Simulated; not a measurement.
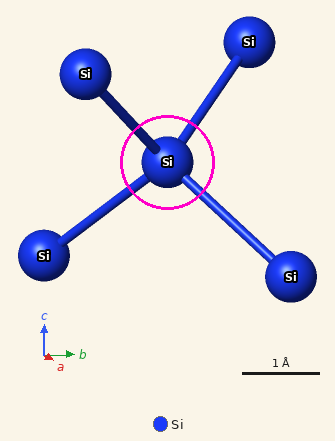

Perfect Si. Style: ball-and-stick. Shown: the atoms within 3.3 Å of one point, slightly off an axis.

Level of theory: DFT PBE, scalar-relativistic, plane waves, PAW. (plane-wave cutoff 420 eV; k-point mesh 2 × 2 × 2; occupations gaussian; smearing width 0.01 eV; mesh shifted by (0.5, 0.5, 0.5); no spin polarisation) The cell is small and the k-mesh coarse, so the numbers are rough. The axes drawn are those of the host's conventional cell.

A silicon atom is replaced by zinc at the ringed place, in charge state 0. The supercell has 32 sites, and the atoms are relaxed at the host's cell.

### Predict the relaxed surroundings of the defect.

In the host the Si atom has 4 Si at 2.37 Å; the Zn atom ends with 4 Si at 2.42 Å. Of the host's atoms, a silicon atom moves furthest from its site, by 0.06 Å.

The relaxed defect, seen from the same direction:

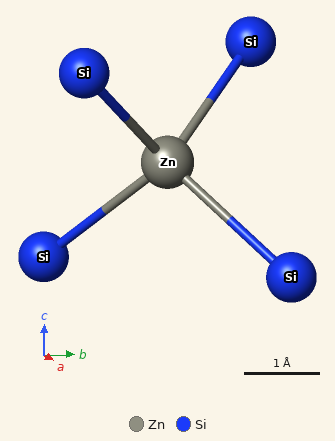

Wall-clock times with 32 atoms in the input, where recorded: PBE single point, 19 s; PBE relaxation, 2.1 min. They ran on 4 threads of Intel Xeon at 2.1 GHz (Emerald Rapids). Each time covers all that its run computed. The machines were shared, so the times are rough. The program was a development build.
